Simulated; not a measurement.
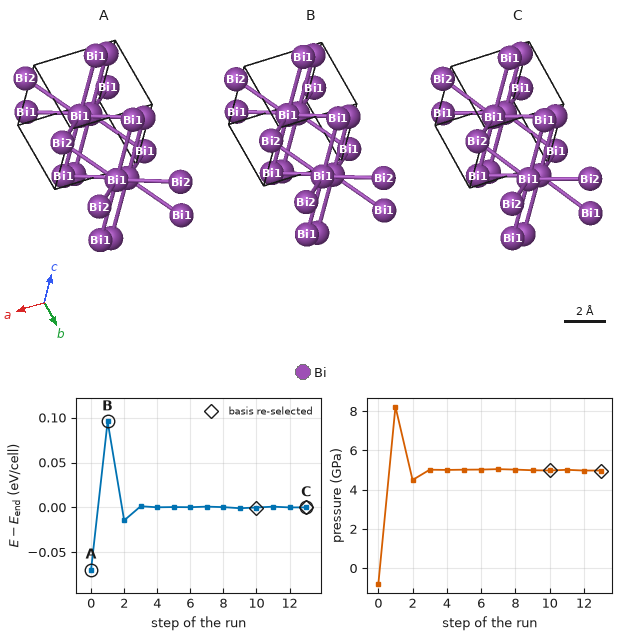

Frames of a relaxation of solid Bi (set up in C2/m), marked on the history of the run. The picture is a ball-and-stick view of the cell of the calculation, repeated 1 × 2 × 1 with one cell outlined, seen from a free direction.

The run lets cell and atoms move.

Computed with Kohn-Sham DFT of a periodic cell, r2SCAN, built-in PAW.

The input:
```yaml
crystal:
  lattice:
    - [3.488598, -3.132578, 0.0]
    - [3.488598, 3.132578, 0.0]
    - [-1.260235, 0.0, 3.11355]
  atoms:
    - { symbol: Bi, position: [0.753061, 0.753061, 0.857382] }
    - { symbol: Bi, position: [0.246939, 0.246939, 0.142618] }
hamiltonian:
  xc: r2scan
  pseudopotentials: { kind: paw }
kpoints:
  mp_grid: { grid: [6, 6, 9] }
scf:
  occupations: { method: fermi_dirac, width: 0.05 }
output:
  forces: true
  stress: true
  eigenvalues: true
relax:
  f_tol: 0.01
  max_steps: 40
  cell: { stress_tol: 0.05, p_target: 5.0 }
```

Command:
```bash
dft run input.yaml --threads 2 --pin off --max-ram 5632MiB --backend cpu --events-out ev --progress --plain --runs-dir out
```

> Describe the path.

After 11 accepted moves (13 points after the start) the energy has risen by 69.4 meV per cell of the calculation. With the target pressure of 5 GPa, the enthalpy E + pV changes by −0.126 eV per cell of the calculation. Largest force component: 0.12 eV/Å at the start, 0.0046 eV/Å at the end. The pressure goes from −0.82 to 4.98 GPa. The SCF was repeated twice at an unchanged geometry on a basis and grid sized afresh for the cell, which shifted the energy by 0.8 meV per cell of the calculation at most. The largest moves relative to the cell, 0.051 Å, are those of Bi1 and Bi2. Bi1 goes along −c. Cell: a = b 4.689 → 4.535 Å (−3.3 %), c 3.359 → 3.286 Å (−2.2 %), α 106.2° → 106.9°, β 106.2° → 106.9°, γ 83.8° → 82.4°. Volume −9.2 %. Some distances before and after: Bi1–Bi2 3.446 → 3.315 Å, Bi1–Bi2 (another image) 3.281 → 3.169 Å, Bi1–Bi2 (another image) 3.212 → 3.118 Å, Bi1–Bi1 3.359 → 3.286 Å. Bond angles that change, for instance: Bi2–Bi1–Bi2 145.4° → 141.1°, Bi2–Bi1–Bi2 155.8° → 159.2°, Bi1–Bi1–Bi2 71.8° → 74.0°. The space group stays C2/m (No. 12). Energy changes below include the shifts from bases selected anew. From step 0 to 1: Bi atoms move most (0.02 Å), volume −12.4 %, energy +0.165 eV per cell of the calculation. From step 1 to 13: Bi atoms move most (0.06 Å), volume +3.6 %, energy −95.8 meV per cell of the calculation.

Timing: the r2SCAN cell relaxation behind this (2 atoms in its input) needed 2.4 min on 2 threads of Arm Neoverse V1, with a peak memory of 0.57 GiB. The host was shared with other jobs. The program was a development build.
